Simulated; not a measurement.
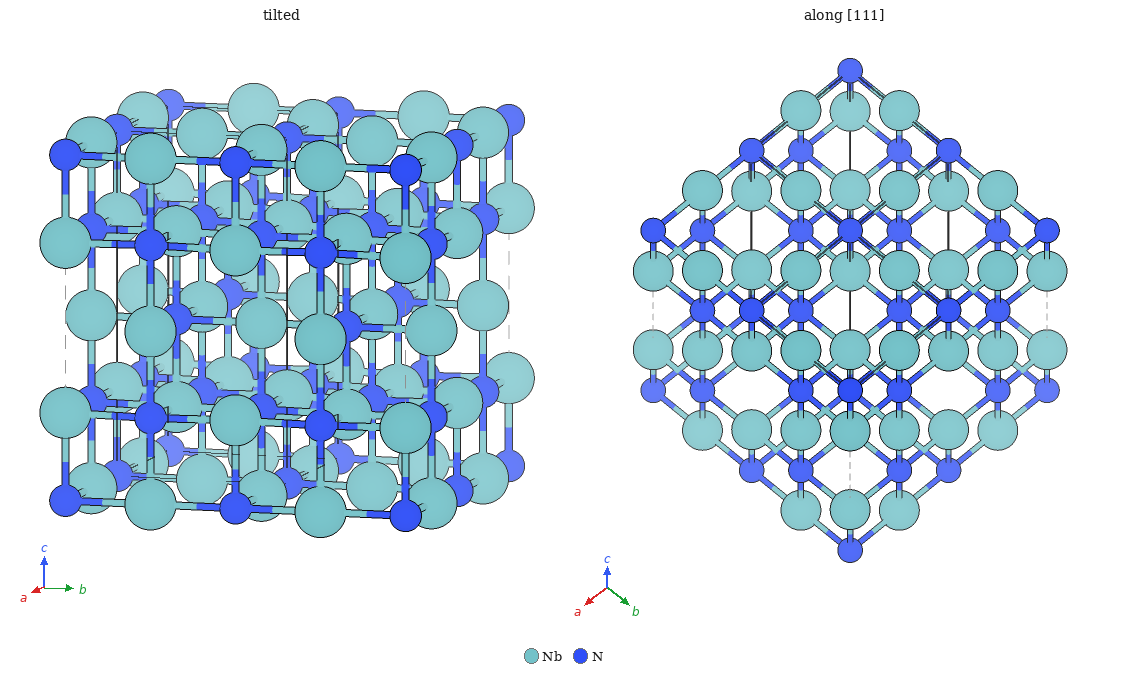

A ball-and-stick rendering, viewed slightly off an axis and along [111]. Solid lines give the conventional unit cell, repeated here 2×2×1 times. Cell: a = 4.402 Å, b = 4.402 Å, c = 8.658 Å, α = 90.00°, β = 90.00°, γ = 90.00°.

Chemical formula Nb4N3. The structure has I4/mmm (No. 139) symmetry and a body-centred tetragonal lattice. It has 14 atoms to the cell (8 Nb, 6 N). N is linked to six Nb in an octahedral arrangement at about 2.2 Å. Nb takes two kinds of site: 4c with four N in a square planar arrangement at about 2.2 Å; 4e with five N in a square pyramidal arrangement at about 2.2 Å. Some metal-metal contacts may not be counted. The bonds build a three-dimensional framework.

The model was built from a structure listed in the Materials Project. A relaxation with DFT PBE, scalar-relativistic, plane waves, PAW gave the geometry drawn.

The PBE cell relaxation behind this (7 atoms in its input) needed 2.6 min of wall time on one thread of Arm Neoverse V1, with a peak memory of 0.65 GiB. The host was shared, and the program was a development build.
